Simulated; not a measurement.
Ni

```yaml
crystal:
  lattice:
    - [3.51852, 0.00000, 0.00000]
    - [0.00000, 3.51852, 0.00000]
    - [0.00000, 0.00000, 3.51852]
  atoms:
    - { symbol: Ni, position: [0.00000, 0.50000, 0.50000] }
    - { symbol: Ni, position: [0.50000, 0.00000, 0.50000] }
    - { symbol: Ni, position: [0.50000, 0.50000, 0.00000] }
    - { symbol: Ni, position: [0.00000, 0.00000, 0.00000] }
```

Space group Fm-3m; spin-polarised.

Computed with DFT PBE, scalar-relativistic, plane waves, PAW.

The density is the valence pseudo-density of a PAW calculation; it isn't the true density close to the nuclei.

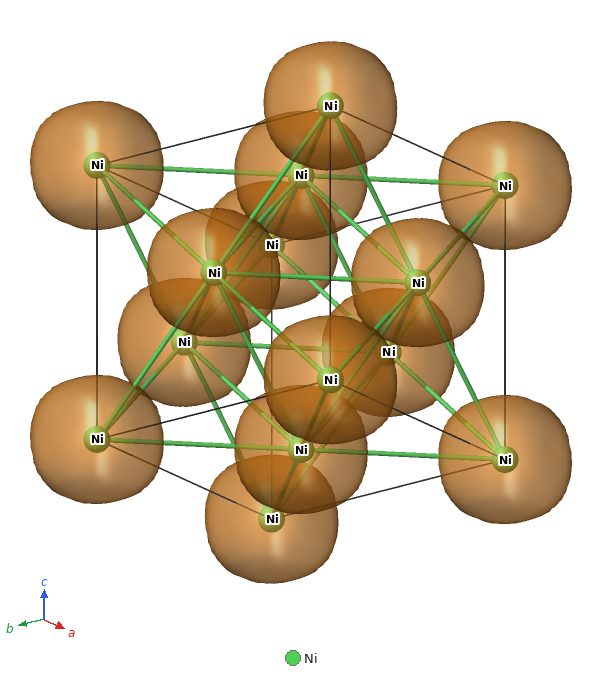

Figure 1. Isosurfaces of the spin density at +0.04 (orange) and −0.04 e/Å³ (purple), seen at an oblique angle. Sticks mark near contacts.

Question: Which atoms carry the moments, and with what signs?

Answer: The spin density sits on Ni: +0.7 μB (×4) in one cell of 4 atoms: parallel moments (a ferromagnetic arrangement) in this solution. The cell of the calculation (4 atoms) carries 2.6 μB of net spin moment. Only one sign reaches the isovalue.

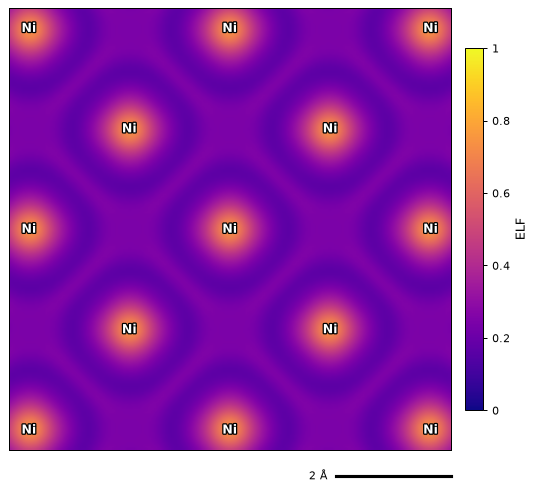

Figure 2. Electron localisation function on the (100) plane of the conventional cell.

Question: Describe what can be read from this map.

Answer:
- The plane passes through Ni nuclei.
- Ni–Ni (2.49 Å): the ELF is about 0.25 at the midpoint: no shared electron pair shows on this line.
- The features right at Ni lie inside the PAW spheres, where the map follows smoothed inner orbitals and isn't to be read closely.

Question: Does the calculation give a band gap?

Answer: It has no gap at the Fermi level in this calculation.

Run time: the PBE single point behind this (4 atoms in its input) took 22 s on one thread of Arm Neoverse V2, with a peak memory of 0.48 GiB. Command: `dft run input.yaml --threads 1 --pin off --max-ram 2560MiB --backend cpu --events-out ev --progress --plain --runs-dir out`. The host was shared, and the program was a development build.
